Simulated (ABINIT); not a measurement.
Optical-spectrum calculation of Cu (part 2 of 2)

Continued. System: Cu (Fm-3m, 1 atom in the cell). Method: Kohn-Sham DFT of a periodic cell, PBEsol, PseudoDojo NC SR PBEsol v0.4.1 standard, no spin polarisation (ABINIT 10.8.3); cutoff 1142.88 eV, 14×14×14 k-mesh, fermi-dirac of 0.136 eV. The structure derives from an entry of the Crystallography Open Database.

Geometry of the input (Å; fractional positions):
```
0.0000  1.8075  1.8075
1.8075  0.0000  1.8075
1.8075  1.8075  0.0000
Cu 0.0000  0.0000  0.0000
```

## Log, continued
```
--- !ResultsGS
iteration_state: {dtset: 1, }
comment   : Summary of ground state results
lattice_vectors:
- [  0.0000000,   3.4156800,   3.4156800, ]
- [  3.4156800,   0.0000000,   3.4156800, ]
- [  3.4156800,   3.4156800,   0.0000000, ]
lattice_lengths: [   4.83050,    4.83050,    4.83050, ]
lattice_angles: [ 60.000,  60.000,  60.000, ] # degrees, (23, 13, 12)
lattice_volume:   7.9700586E+01
convergence: {deltae: -2.842E-13, res2:  1.065E-15, residm:  2.324E-05, diffor: null, }
etotal    :  -1.89458122E+02
entropy   :   0.00000000E+00
fermie    :   3.61433828E-01
cartesian_stress_tensor: # hartree/bohr^3
- [  2.91906944E-04,   0.00000000E+00,   0.00000000E+00, ]
- [  0.00000000E+00,   2.91906944E-04,   0.00000000E+00, ]
- [  0.00000000E+00,   0.00000000E+00,   2.91906944E-04, ]
pressure_GPa:  -8.5882E+00
xred      :
- [  0.0000E+00,   0.0000E+00,   0.0000E+00, Cu]
cartesian_forces: # hartree/bohr
- [ -0.00000000E+00,  -0.00000000E+00,  -0.00000000E+00, ]
force_length_stats: {min:   0.00000000E+00, max:   0.00000000E+00, mean:   0.00000000E+00, }
...

 Integrated electronic density in atomic spheres:
 ------------------------------------------------
 Atom  Sphere_radius  Integrated_density
    1        2.00000         17.34368549
================================================================================

 ----iterations are completed or convergence reached----

 Mean square residual over all n,k,spin=   63.598E-10; max=  23.240E-06
 reduced coordinates (array xred) for    1 atoms
       0.000000000000      0.000000000000      0.000000000000
 rms dE/dt=  0.0000E+00; max dE/dt=  0.0000E+00; dE/dt below (all hartree)
    1       0.000000000000      0.000000000000      0.000000000000

 cartesian coordinates (angstrom) at end:
    1      0.00000000000000     0.00000000000000     0.00000000000000

 cartesian forces (hartree/bohr) at end:
    1     -0.00000000000000    -0.00000000000000    -0.00000000000000
 frms,max,avg= 0.0000000E+00 0.0000000E+00   0.000E+00  0.000E+00  0.000E+00 h/b

 cartesian forces (eV/Angstrom) at end:
    1     -0.00000000000000    -0.00000000000000    -0.00000000000000
 frms,max,avg= 0.0000000E+00 0.0000000E+00   0.000E+00  0.000E+00  0.000E+00 e/A
 length scales=  1.000000000000  1.000000000000  1.000000000000 bohr
              =  0.529177210544  0.529177210544  0.529177210544 angstroms
 Fermi (or HOMO) energy (hartree) =   0.36143   Average Vxc (hartree)=  -0.49948
 Eigenvalues (hartree) for nkpt= 280  k points:
 kpt#   1, nband= 14, wtk=  0.00219, kpt= -0.0357 -0.0714  0.0000 (reduced coord)
  -3.76558   -2.20366   -2.20354   -2.20353    0.01844    0.24969    0.25270    0.25277
   0.28153    0.28329    1.16035    1.22335    1.23724    1.27960
      occupation numbers for kpt#   1
   2.00000    2.00000    2.00000    2.00000    2.00000    2.00000    2.00000    2.00000
   2.00000    2.00000    0.00000    0.00000    0.00000    0.00000
 prteigrs : prtvol=0 or 1, do not print more k-points.

--- !EnergyTerms
iteration_state     : {dtset: 1, }
comment             : Components of total free energy in Hartree
kinetic             :  8.69157809963541E+01
hartree             :  5.63439370437845E+01
xc                  : -2.31026968416617E+01
Ewald energy        : -1.21142438924813E+02
psp_core            :  5.15759026617206E+00
local_psp           : -1.60211690552398E+02
non_local_psp       : -3.34179065940787E+01
internal            : -1.89457424606640E+02
'-kT*entropy'       : -6.96996084582772E-04
total_energy        : -1.89458121602725E+02
total_energy_eV     : -5.15541812436978E+03
band_energy         : -1.80058438727892E+01
...

 Cartesian components of stress tensor (hartree/bohr^3)
  sigma(1 1)=  2.91906944E-04  sigma(3 2)=  0.00000000E+00
  sigma(2 2)=  2.91906944E-04  sigma(3 1)=  0.00000000E+00
  sigma(3 3)=  2.91906944E-04  sigma(2 1)=  0.00000000E+00

-Cartesian components of stress tensor (GPa)         [Pressure= -8.5882E+00 GPa]
- sigma(1 1)=  8.58819880E+00  sigma(3 2)=  0.00000000E+00
- sigma(2 2)=  8.58819880E+00  sigma(3 1)=  0.00000000E+00
- sigma(3 3)=  8.58819880E+00  sigma(2 1)=  0.00000000E+00

================================================================================
== DATASET  2 ==================================================================

--- !DatasetInfo
iteration_state: {dtset: 2, }
dimensions: {natom: 1, nkpt: 280, mband: 26, nsppol: 1, nspinor: 1, nspden: 1, mpw: 1048, }
cutoff_energies: {ecut:  42.0, pawecutdg:  -1.0, }
electrons: {nelect:   1.90000000E+01, charge:   0.00000000E+00, occopt:   3.00000000E+00, tsmear:   4.99790782E-03, }
meta: {optdriver: 0, ionmov: 0, optcell: 0, iscf: -3, paral_kgb: 0, }
...

 mkfilename : getden/=0, take file _DEN from output of DATASET   1.

 Real(R)+Recip(G) space primitive vectors, cartesian coordinates (Bohr,Bohr^-1):
 R(1)=  0.0000000  3.4156800  3.4156800  G(1)= -0.1463837  0.1463837  0.1463837
 R(2)=  3.4156800  0.0000000  3.4156800  G(2)=  0.1463837 -0.1463837  0.1463837
 R(3)=  3.4156800  3.4156800  0.0000000  G(3)=  0.1463837  0.1463837 -0.1463837
 Unit cell volume ucvol=  7.9700586E+01 bohr^3
 Angles (23,13,12)=  6.00000000E+01  6.00000000E+01  6.00000000E+01 degrees

 getcut: wavevector=  0.0000  0.0000  0.0000  ngfft=  30  30  30
         ecut(hartree)=     42.000   => boxcut(ratio)=   2.13119
--------------------------------------------------------------------------------

================================================================================

--- !BeginCycle
iteration_state: {dtset: 2, }
solver: {iscf: -3, nstep: 120, nline: 4, wfoptalg: 0, }
tolerances: {tolwfr: 1.00E-12, }
...

     iter   Etot(hartree)      deltaE(h)  residm     vres2
 Non-SCF case, kpt    1 ( -0.03571 -0.07143  0.00000), residuals and eigenvalues=
  4.83E-13  2.84E-13  2.14E-13  3.46E-13  2.40E-13  9.27E-14  1.36E-13  1.24E-13
  7.30E-14  5.14E-14  5.50E-13  5.31E-13  7.50E-13  5.62E-13  7.05E-13  2.43E-13
  2.38E-13  7.07E-14  2.02E-13  4.72E-13  5.27E-13  4.27E-13  6.19E-13  4.39E-13
  1.47E-05  1.41E-04
 -3.7656E+00 -2.2037E+00 -2.2035E+00 -2.2035E+00  1.8441E-02  2.4969E-01
  2.5270E-01  2.5277E-01  2.8153E-01  2.8329E-01  1.1604E+00  1.2233E+00
  1.2372E+00  1.2796E+00  1.3894E+00  1.4266E+00  1.4391E+00  1.5351E+00
  1.6073E+00  1.6740E+00  1.7045E+00  1.8036E+00  1.8752E+00  2.3350E+00
  2.9110E+00  2.9533E+00
 prteigrs : prtvol=0 or 1, do not print more k-points.

--- !ResultsGS
iteration_state: {dtset: 2, }
comment   : Summary of ground state results
lattice_vectors:
- [  0.0000000,   3.4156800,   3.4156800, ]
- [  3.4156800,   0.0000000,   3.4156800, ]
- [  3.4156800,   3.4156800,   0.0000000, ]
lattice_lengths: [   4.83050,    4.83050,    4.83050, ]
lattice_angles: [ 60.000,  60.000,  60.000, ] # degrees, (23, 13, 12)
lattice_volume:   7.9700586E+01
convergence: {deltae:  0.000E+00, res2:  0.000E+00, residm:  9.991E-13, diffor:  0.000E+00, }
etotal    :  -1.89458122E+02
entropy   :   0.00000000E+00
fermie    :   3.61433825E-01
cartesian_stress_tensor: null
pressure_GPa: null
xred      :
- [  0.0000E+00,   0.0000E+00,   0.0000E+00, Cu]
cartesian_forces: null
force_length_stats: {min: null, max: null, mean: null, }
...

 Integrated electronic density in atomic spheres:
 ------------------------------------------------
 Atom  Sphere_radius  Integrated_density
    1        2.00000         17.34368550
================================================================================

 ----iterations are completed or convergence reached----

 Mean square residual over all n,k,spin=   36.809E-14; max=  99.908E-14
 reduced coordinates (array xred) for    1 atoms
       0.000000000000      0.000000000000      0.000000000000

 cartesian coordinates (angstrom) at end:
    1      0.00000000000000     0.00000000000000     0.00000000000000
 length scales=  1.000000000000  1.000000000000  1.000000000000 bohr
              =  0.529177210544  0.529177210544  0.529177210544 angstroms
 Eigenvalues (hartree) for nkpt= 280  k points:
 kpt#   1, nband= 26, wtk=  0.00219, kpt= -0.0357 -0.0714  0.0000 (reduced coord)
  -3.76558   -2.20366   -2.20354   -2.20353    0.01844    0.24969    0.25270    0.25277
   0.28153    0.28329    1.16035    1.22335    1.23724    1.27960    1.38940    1.42657
   1.43912    1.53511    1.60728    1.67403    1.70447    1.80363    1.87519    2.33497
   2.91104    2.95332
      occupation numbers for kpt#   1
   2.00000    2.00000    2.00000    2.00000    2.00000    2.00000    2.00000    2.00000
   2.00000    2.00000    0.00000    0.00000    0.00000    0.00000    0.00000    0.00000
   0.00000    0.00000    0.00000    0.00000    0.00000    0.00000    0.00000    0.00000
   0.00000    0.00000
 prteigrs : prtvol=0 or 1, do not print more k-points.

--- !EnergyTerms
iteration_state     : {dtset: 2, }
comment             : Components of total free energy in Hartree
kinetic             :  8.69157807193395E+01
hartree             :  5.63439370437845E+01
xc                  : -2.31026968416617E+01
Ewald energy        : -1.21142438924813E+02
psp_core            :  5.15759026617206E+00
local_psp           : -1.60211690552398E+02
non_local_psp       : -3.34179064264388E+01
internal            : -1.89457424716015E+02
'-kT*entropy'       : -6.96996083118975E-04
total_energy        : -1.89458121712098E+02
...

--- !EnergyTermsDC
iteration_state     : {dtset: 2, }
comment             : '"Double-counting" decomposition of free energy'
band_energy         : -1.80058439261296E+01
Ewald energy        : -1.21142438924813E+02
psp_core            :  5.15759026617206E+00
xc_dc               : -5.54667320218659E+01
internal            : -1.89457424606636E+02
'-kT*entropy'       : -6.96996083118975E-04
total_energy_dc     : -1.89458121602719E+02
...

================================================================================
== DATASET  3 ==================================================================

--- !DatasetInfo
iteration_state: {dtset: 3, }
dimensions: {natom: 1, nkpt: 280, mband: 22, nsppol: 1, nspinor: 1, nspden: 1, mpw: 1048, }
cutoff_energies: {ecut:  42.0, pawecutdg:  -1.0, }
electrons: {nelect:   1.90000000E+01, charge:   0.00000000E+00, occopt:   3.00000000E+00, tsmear:   4.99790782E-03, }
meta: {optdriver: 8, wfk_task: 7, }
...

 mkfilename : getwfk/=0, take file _WFK from output of DATASET   2.

--------------------------------------------------------------------------------

 Computation of velocity matrix elements (DDK)

 Parameters extracted from the Abinit header:
    ecut:     42.0
    nkpt:    10976
    mband:   26
    nsppol:  1
    nspinor: 1
    useylm:  0
    inclvkb: 2
    bmin: 1, bmax: 26
    Computing diagonal and off-diagonal matrix elements
    Between band index bmin: 1, bmax: 26

== END DATASET(S) ==============================================================
================================================================================

 -outvars: echo values of variables after computation  --------
            acell      1.0000000000E+00  1.0000000000E+00  1.0000000000E+00 Bohr
           etotal1    -1.8945812160E+02
           etotal2    -1.8945812160E+02
           etotal3     0.0000000000E+00
            fcart1    -0.0000000000E+00 -0.0000000000E+00 -0.0000000000E+00
            fcart3     0.0000000000E+00  0.0000000000E+00  0.0000000000E+00
            rprim      0.0000000000E+00  3.4156799703E+00  3.4156799703E+00
                       3.4156799703E+00  0.0000000000E+00  3.4156799703E+00
                       3.4156799703E+00  3.4156799703E+00  0.0000000000E+00
           strten1     2.9190694403E-04  2.9190694403E-04  2.9190694403E-04
                       0.0000000000E+00  0.0000000000E+00  0.0000000000E+00
           strten3     0.0000000000E+00  0.0000000000E+00  0.0000000000E+00
                       0.0000000000E+00  0.0000000000E+00  0.0000000000E+00
 Calculation completed.
```

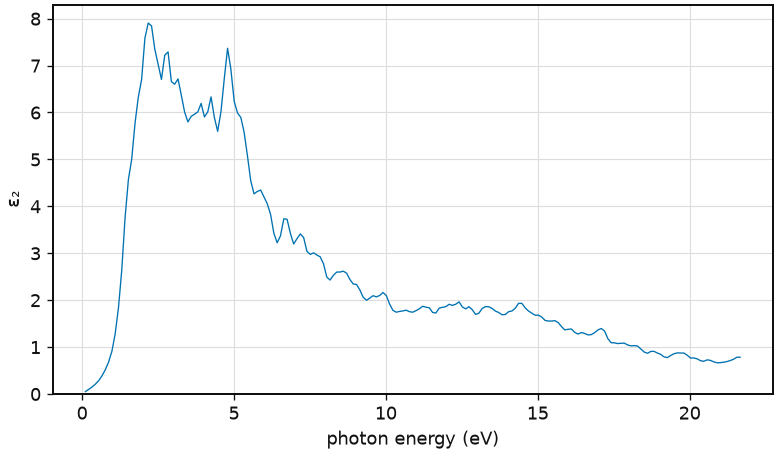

Figure 1. Imaginary part of the dielectric function (first component that the program prints). The highest peak, 7.9, lies at 2.18 eV.

## Key numbers

| quantity | value |
| --- | --- |
| outcome | converged |
| space group (tolerance 0.01 Å) | Fm-3m (225) |
| electrons treated | 19 |
| free energy | −5155.4181 eV |
| Fermi energy | 9.835 eV |
| gap on the k-point mesh | none (metallic) |
| pressure | −8.59 GPa |
| largest force (length of the vector) | under 0.001 eV/Å |

Points of doubt noted for this run: no intraband term. The cell is under a tension of 8.6 GPa at this level, so it is not at its volume of zero pressure.

Hardware: one thread of Arm Neoverse V1. The host was shared with other jobs.
